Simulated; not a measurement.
Read the following structure.

```yaml
crystal:
  lattice:
    - [3.43000, 0.00000, 0.00000]
    - [0.00000, 3.43000, 0.00000]
    - [0.00000, 0.00000, 3.50000]
  atoms:
    - { symbol: Li, position: [0.00000, 0.00000, 0.00000] }
    - { symbol: Li, position: [0.50000, 0.50000, 0.50000] }
```

What crystal do these data define?

Answer. The element is lithium. Strictly the space group is I4/mmm (No. 139, within 0.01 Å). It is a distorted form of a body-centred cubic structure, space group Im-3m (No. 229) within 0.25 Å: body-centred cubic (W type). The cell holds two atoms. The Li atoms are each bonded to eight Li in a cubic arrangement at 2.99 Å. The bonds build a three-dimensional framework.

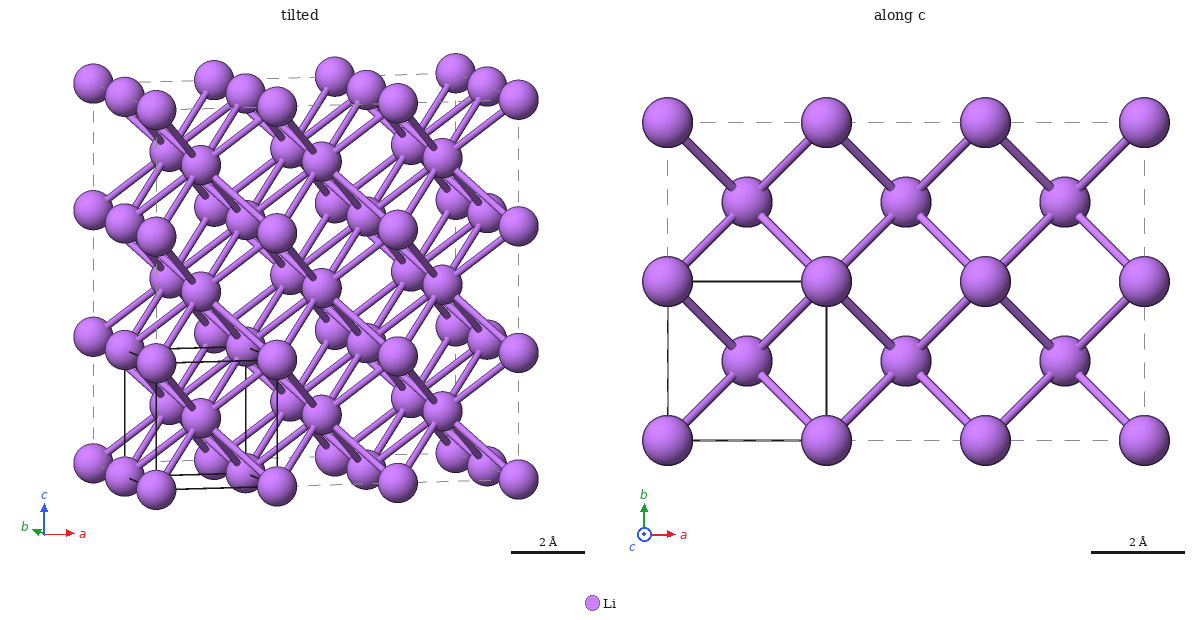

Ball-and-stick drawing of the structure, looking slightly off an axis and along the c axis. Shown are 3×2×3 repeats of the drawn cell (a repeat of the simulation cell), one of them outlined in solid lines.

The cell started as a measured structure from the Crystallography Open Database. The cell was then strained or its atoms displaced on purpose. It was run through an electronic-structure code as a DFT input.

Time and hardware: the run behind this took 2.4 s (wall time) on one thread of Intel Xeon Platinum 8488C (Sapphire Rapids), with a peak memory of 0.28 GiB. Launch command: `dft run input.yaml --threads 1 --pin off --max-ram 3072MiB --backend cpu --events-out ev --progress --plain --runs-dir out`. The host was shared, and the program was a development build.
